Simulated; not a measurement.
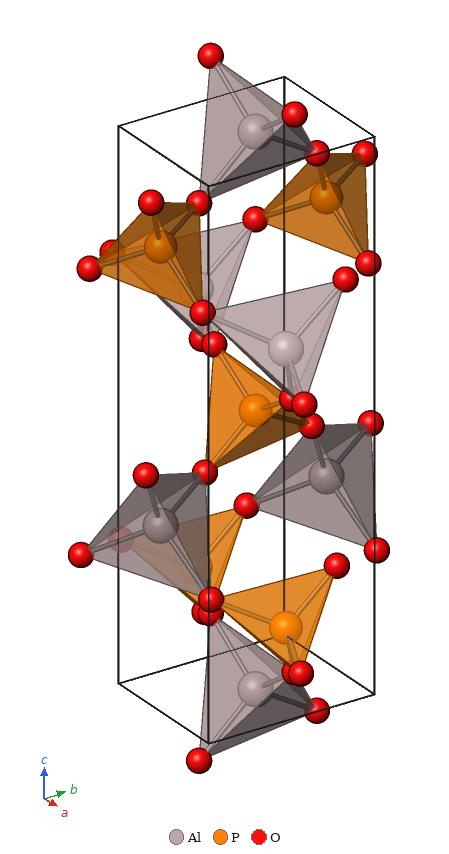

This polyhedral model is shown slightly off an axis. The frame is the conventional unit cell; atoms at its boundary are shown with their periodic copies. Some neighbours outside the box are added.

AlPO4, space group P3_121 (No. 152), a = 4.948 Å, b = 4.948 Å, c = 10.967 Å, α = 90.00°, β = 90.00°, γ = 120.00°. The model was built from a structure listed in the Materials Project. Earlier steps of the study may have refined or changed the cell and positions. It went into a calculation with the program.

This one geometry was computed with an electronic-structure code (DFT, plane waves, PAW) at four levels of theory: r2SCAN, HSE06, PBE0 and PBE. It was relaxed beforehand with r2SCAN.

Which level gives the highest pressure at this volume, and what does that say about its equilibrium volume?

Answer. Highest: PBE (5.4 GPa), which points to the largest equilibrium volume. Lowest, with the smallest volume: r2SCAN (0.0 GPa), HSE06 (-0.1 GPa) and PBE0 (-0.2 GPa). Levels within 0.5 GPa of each other can't be told apart.

How does the band gap change with the level of theory?

Answer. PBE: a gap of 5.88 eV, indirect; r2SCAN: a gap of 6.53 eV, indirect; HSE06: a gap of 7.72 eV, indirect; PBE0: a gap of 8.48 eV, indirect.

Collect the results in a table.

Answer.
| level | cutoff (eV) | k-mesh of the run's cell | gap (eV) | pressure (GPa) |
| --- | --- | --- | --- | --- |
| r2SCAN | 500 | 6×6×2 | 6.53 | 0.0 |
| HSE06 | 420 | 6×6×2 | 7.72 | -0.1 |
| PBE0 | 420 | 6×6×2 | 8.48 | -0.2 |
| PBE | 420 | 6×6×2 | 5.88 | 5.4 |

Gaps are taken on the k-mesh, the band path or extra points of each run.

Wall times with 18 atoms in the input: PBE band structure, 5.8 s; r2SCAN single point, 7.9 s; HSE06 single point, 1.8 min; PBE0 single point, 1.9 min. They ran on one NVIDIA H100 GPU, with 2 threads of AMD EPYC 7R13 (Zen 3). The times give a sense of scale, and aren't a controlled comparison. The hosts were shared with other jobs. The program was a development build.
